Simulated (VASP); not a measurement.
**CdSe: 7 runs along one coordinate**

System: CdSe (4 atoms in the cell).
Method: Kohn-Sham DFT of a periodic cell, PBE, VASP PAW PBE potentials, recommended, no spin polarisation (VASP 6.6.1).

The 7 runs differ only in the geometry, by an even scaling of the cell at fixed fractional positions. The structure derives from an entry of the Crystallography Open Database.

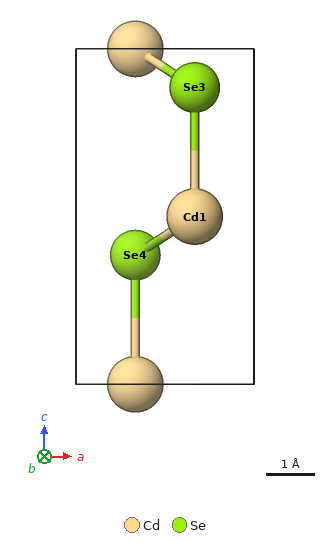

Figure 1. The structure of run 4 (ball-and-stick view of the cell of the calculation, along the b axis; atoms are numbered from 1 in the order of the input).

**INCAR of run 4**
```
PREC     = Accurate       # precision mode
ENCUT    = 520            # plane-wave cutoff, eV
EDIFF    = 1E-7           # SCF threshold, eV
ISMEAR   = -1             # smearing method
SIGMA    = 0.05           # smearing width, eV
LREAL    = False          # projectors in reciprocal space
LASPH    = True           # aspherical terms in the spheres
NELM     = 100            # most SCF steps
ALGO     = Normal         # electronic algorithm
ISIF     = 2              # what is computed and relaxed
LWAVE    = False          # write WAVECAR
LCHARG   = False          # write CHGCAR
GGA      = PE             # functional
NBANDS   = 26             # bands
```

**KPOINTS of run 4**
```
Automatic mesh
0
Gamma
  7 7 4
```

**POSCAR of run 4**
```
CdSe
1.0
    4.3000000000      0.0000000000      0.0000000000
   -2.1500000000      3.7239092363      0.0000000000
    0.0000000000      0.0000000000      7.0200000000
Cd Se
2 2
Direct
    0.6666666667      0.3333333333      0.5000000000
    0.3333333333      0.6666666667      0.0000000000
    0.6666666667      0.3333333333      0.8850000000
    0.3333333333      0.6666666667      0.3850000000
```

Command:
```bash
cat potpaw_PBE.64/Cd/POTCAR potpaw_PBE.64/Se/POTCAR > POTCAR
mpirun -np 1 vasp_std > vasp.out
```

Run 2 has the same physical settings and fractional positions; its lattice vectors (Å) are:
```
   4.241885    0.000000    0.000000
  -2.120942    3.673580    0.000000
   0.000000    0.000000    6.925124
```

**Results, with one run withheld**

| run | volume per atom (Å³) | free energy per atom, from the lowest run given (meV) | pressure (GPa) | gap on the mesh (eV) |
| --- | --- | --- | --- | --- |
| 1 | 26.416 | 74.47 | 7.56 | 0.84 |
| 2 | 26.978 | ? | ? | ? |
| 3 | 27.540 | 32.16 | 4.60 | 0.75 |
| 4 | 28.102 | 18.27 | 3.34 | 0.70 |
| 5 | 28.665 | 8.55 | 2.21 | 0.66 |
| 6 | 29.227 | 2.59 | 1.20 | 0.62 |
| 7 | 29.789 | 0.00 | 0.29 | 0.57 |

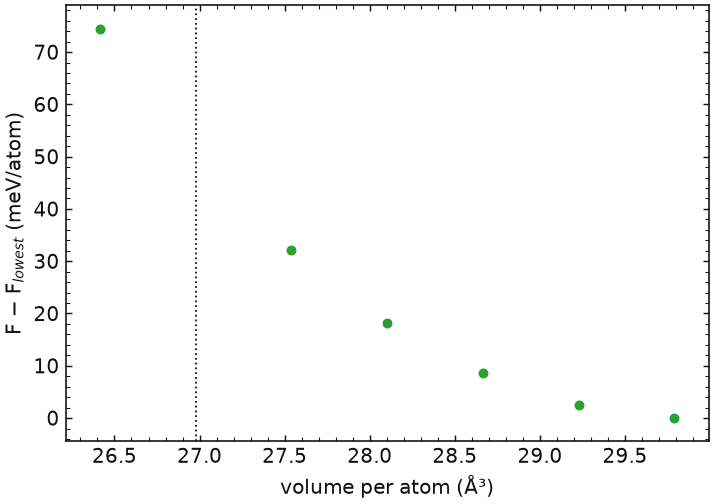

Figure 2. Free energy per atom of the runs given; the dotted line marks run 2.

Estimate the energy of run 2 from the others.

A cubic polynomial in V^(−2/3) (the Birch–Murnaghan form), fitted to the 6 runs given, misses them by under 0.01 meV per atom. With x = V^(−2/3) − 0.10780 Å⁻², it reads F = 15.261 + 7425.2 x + 9.0579e+05 x² + 3.1339e+06 x³ (meV per atom). At run 2 it gives 50.71 meV per atom, and the run itself gives 50.72. The slope of the fit gives a pressure −dF/dV of 6.00 GPa there, and the run prints 6.00 GPa. The fit has no minimum inside this range. The gap on the mesh goes, without turning, from 0.84 eV in run 1 to 0.57 eV in run 7; run 2 has 0.79 eV. These are gaps of this functional on this mesh, which can miss the band edges; they aren't the measured gap.

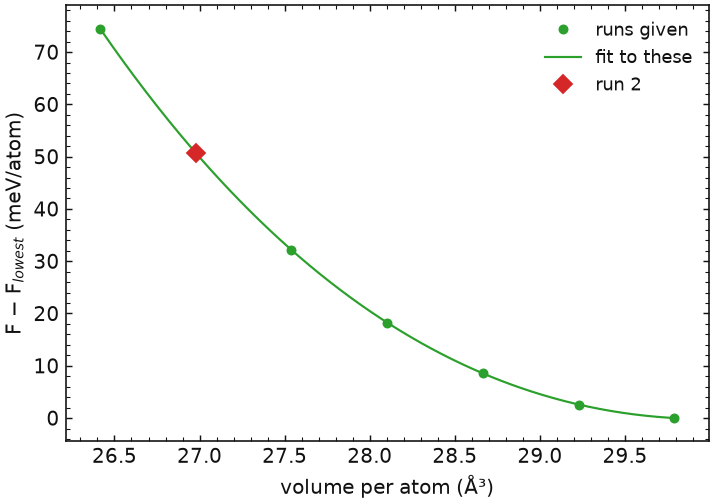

Figure 3. The fit and the withheld run.

**OSZICAR and lines of OUTCAR (run 2)**
```
N       E                     dE             d eps       ncg     rms          rms(c)
DAV:   1     0.240645723763E+03    0.24065E+03   -0.17134E+04  1248   0.125E+03
DAV:   2     0.992350673496E+00   -0.23965E+03   -0.23215E+03  1352   0.312E+02
DAV:   3    -0.114177782920E+02   -0.12410E+02   -0.12341E+02  1502   0.709E+01
DAV:   4    -0.115182375595E+02   -0.10046E+00   -0.10036E+00  1338   0.596E+00
DAV:   5    -0.115188447458E+02   -0.60719E-03   -0.60717E-03  1460   0.455E-01    0.972E+00
DAV:   6    -0.108115225310E+02    0.70732E+00   -0.12128E+00  1560   0.113E+01    0.750E+00
DAV:   7    -0.107778294830E+02    0.33693E-01   -0.58939E-01  1312   0.397E+00    0.253E+00
DAV:   8    -0.107740575346E+02    0.37719E-02   -0.68978E-02  1306   0.267E+00    0.432E-01
DAV:   9    -0.107741911368E+02   -0.13360E-03   -0.83914E-03  1352   0.105E+00    0.137E-01
DAV:  10    -0.107743220108E+02   -0.13087E-03   -0.89095E-04  1334   0.331E-01    0.743E-02
DAV:  11    -0.107744058589E+02   -0.83848E-04   -0.17498E-04  1302   0.769E-02    0.274E-02
DAV:  12    -0.107744108551E+02   -0.49962E-05   -0.21156E-05  1488   0.466E-02    0.103E-02
DAV:  13    -0.107744119600E+02   -0.11050E-05   -0.82185E-06  1284   0.299E-02    0.149E-03
DAV:  14    -0.107744120787E+02   -0.11862E-06   -0.49490E-07  1458   0.464E-03    0.926E-04
DAV:  15    -0.107744121164E+02   -0.37744E-07   -0.10034E-07   932   0.289E-03
   1 F= -.10774412E+02 E0= -.10774409E+02  d E =-.640711E-05
[... from OUTCAR:]
  free energy    TOTEN  =       -10.77441212 eV
  energy without entropy =      -10.77440571  energy(sigma->0) =      -10.77440891
 E-fermi :   1.6996     XC(G=0):  -9.0693     alpha+bet : -6.7056
  free  energy   TOTEN  =       -10.7744121164 eV
  energy  without entropy=      -10.7744057093  energy(sigma->0) =      -10.77440891
```

Wall times with 4 atoms in the input: PBE equation of state (6 runs), 51 to 68 s each; PBE single point, 67 s. They ran on one MPI rank of Intel Xeon Platinum 8488C (Sapphire Rapids). The times give a sense of scale, and aren't a controlled comparison. The hosts were shared with other jobs, which can slow a run.
